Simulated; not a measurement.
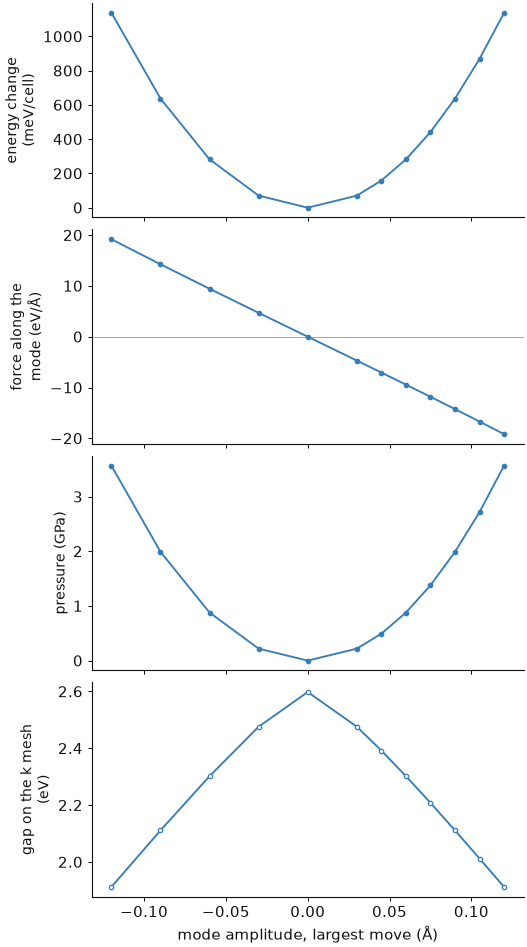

Energy change, force along the mode, pressure and gap on the k mesh against mode amplitude for SiC, space group P6_3mc (No. 186).

The points at mode amplitude −0.09, −0.03, 0.06 and 0.12 follow from computed ones by symmetry.

The energy rises on both sides of the starting structure, which is therefore the lowest of these points. The energy change is 1138.7 meV/cell at mode amplitude −0.120 Å and 1138.7 meV/cell at 0.120 Å; the lowest computed point is at mode amplitude 0.000 Å (0.0 meV/cell). The force along the mode falls from 19.2 eV/Å at mode amplitude −0.120 Å to −19.2 eV/Å at 0.120 Å, and changes sign near 0.000 Å. The pressure goes from 3.568 GPa at mode amplitude −0.120 Å to 3.568 GPa at 0.120 Å, not monotonically, with a low of 0.000 GPa at 0.000 Å. The gap on the k mesh stays open and runs from 1.912 eV at mode amplitude −0.120 Å to 1.912 eV at 0.120 Å, with its largest value, 2.598 eV, at 0.000 Å.

Calculation: a normal mode of the cell frozen into a crystal at growing amplitude, by plane-wave density functional theory with PAW datasets, free energies less that of the undisturbed cell, pressure positive in compression; scalar-relativistic. Level: r2SCAN, no spin polarisation.

wave cutoff 500 eV; k mesh 12×12×4; occupations Gaussian; smearing width 0.05 eV; k shift (0, 0, 0) (mesh steps); start relaxed.

Structure:
```
CELL_PARAMETERS angstrom
3.07756 0.00000 0.00000
-1.53878 2.66524 0.00000
0.00000 0.00000 10.07677
ATOMIC_POSITIONS crystal
Si 0.66667 0.33333 0.93784
Si 0.33333 0.66667 0.43784
Si 0.00000 0.00000 0.68789
Si 0.00000 0.00000 0.18789
C 0.66667 0.33333 0.74980
C 0.33333 0.66667 0.24980
C 0.00000 0.00000 0.50046
C 0.00000 0.00000 0.00046
```

Displacement pattern for amplitude 1 (x, y, z for each atom, in the order of the cell):
```tsv
atom	x	y	z
Si1	-0.30	-0.30	0.00
Si2	-0.30	-0.30	0.00
Si3	-0.29	-0.29	0.00
Si4	-0.29	-0.29	0.00
C5	0.68	0.68	0.00
C6	0.68	0.68	0.00
C7	0.71	0.71	0.00
C8	0.71	0.71	0.00
```

Timing: 8 of the runs behind this (r2SCAN single point; inputs of 8 atoms) took 11 to 72 s of wall time each (median 51 s), on 2 threads of Intel Xeon Platinum 8375C (Ice Lake). Launch command: `dft run input.yaml --threads 2 --pin off --max-ram 5120MiB --backend cpu --events-out ev --progress --plain --runs-dir out`. The hosts were shared, and the program was a development build.
